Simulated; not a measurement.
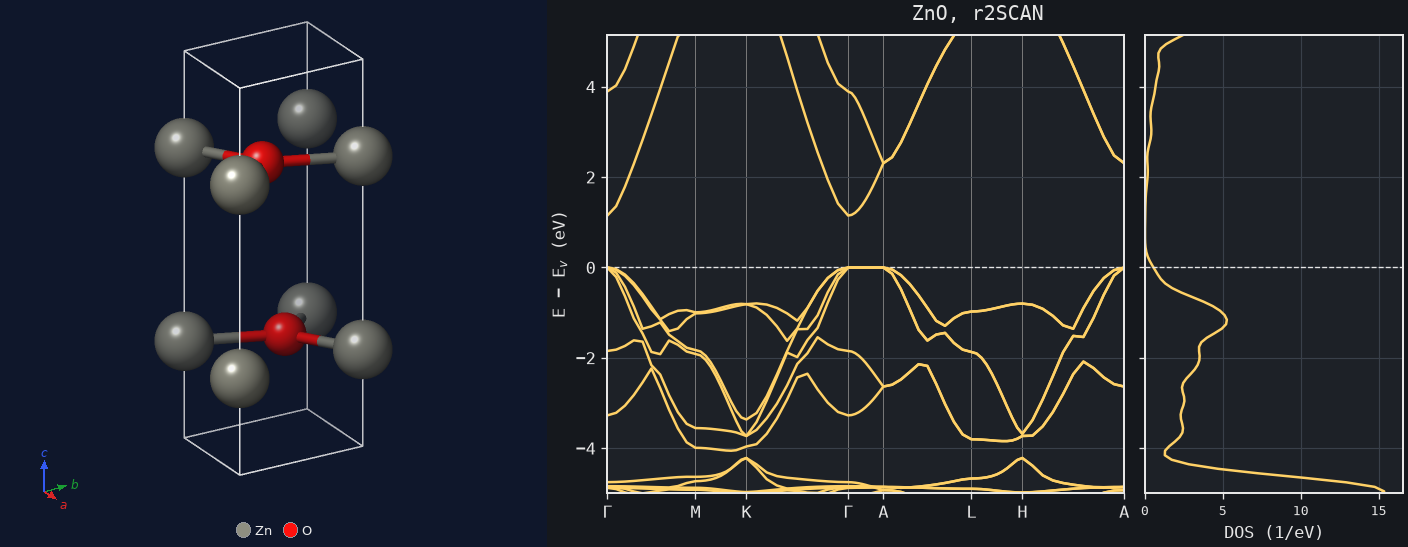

Band structure and density of states, beside the structure. Energies are counted from the top of the valence band. The path runs straight from each named point to the next. The DOS curve is built from the levels of the k mesh with Gaussians 0.55 eV wide, which also blur the band edges; ripples of that width can come from the mesh.

The input:

```yaml
crystal:
  lattice:
    - [3.2879671587, 0.0, 0.0]
    - [-1.6439835793, 2.8474630862, 0.0]
    - [0.0, 0.0, 7.13044135]
  atoms:
    - { symbol: Zn, position: [0.0, 0.0, 0.25] }
    - { symbol: Zn, position: [0.0, 0.0, 0.75] }
    - { symbol: O, position: [0.6666666667, 0.3333333333, 0.75] }
    - { symbol: O, position: [0.3333333333, 0.6666666667, 0.25] }
kpoints:
  mp_grid: { grid: [9, 9, 4] }
  band_path:
    path:
      - [0.0, 0.0, 0.0]
      - [0.5, 0.0, 0.0]
      - [0.3333333333, 0.3333333333, 0.0]
      - [0.0, 0.0, 0.0]
      - [0.0, 0.0, 0.5]
      - [0.5, 0.0, 0.5]
      - [0.3333333333, 0.3333333333, 0.5]
      - [0.0, 0.0, 0.5]
    npoints: 10
scf:
  occupations: { method: fermi_dirac, width: 0.05 }
hamiltonian:
  xc: r2scan
  pseudopotentials: { kind: all_electron, lapw: { basis_error: 0.002 } }
output:
  forces: true
  stress: true
  eigenvalues: true
```

System: ZnO, space group P6_3/mmc (No. 194), 4 atoms in the cell.

Level of theory: r2SCAN, all-electron LAPW, no spin polarisation, no spin-orbit coupling, 9×9×4 k mesh.

> Read off the fundamental gap and say whether it is direct.

A semiconductor. The gap along this path is 1.15 eV and direct: both edges lie at Γ.

> How many bands meet at the valence-band top?

Two bands meet at the valence-band top at Γ: it is doubly degenerate (spin aside). The next level lies only 0.01 eV lower.

> What are the direct gaps at A and Γ?

The direct gaps are 2.31 eV at A and 1.15 eV at Γ.

LDA, GGA and most meta-GGA functionals understate gaps. The cell is at −4 GPa in this functional. The usual form of ZnO is wurtzite.

Run time: the r2SCAN band structure behind this (4 atoms in its input) took 37 s (wall time) on 2 threads of Arm Neoverse V1, with a peak memory of 0.58 GiB. Command: `dft run input.yaml --threads 2 --pin off --max-ram 6144MiB --backend cpu --events-out ev --progress --plain --runs-dir out`. The host was shared with other jobs. The program was a development build.
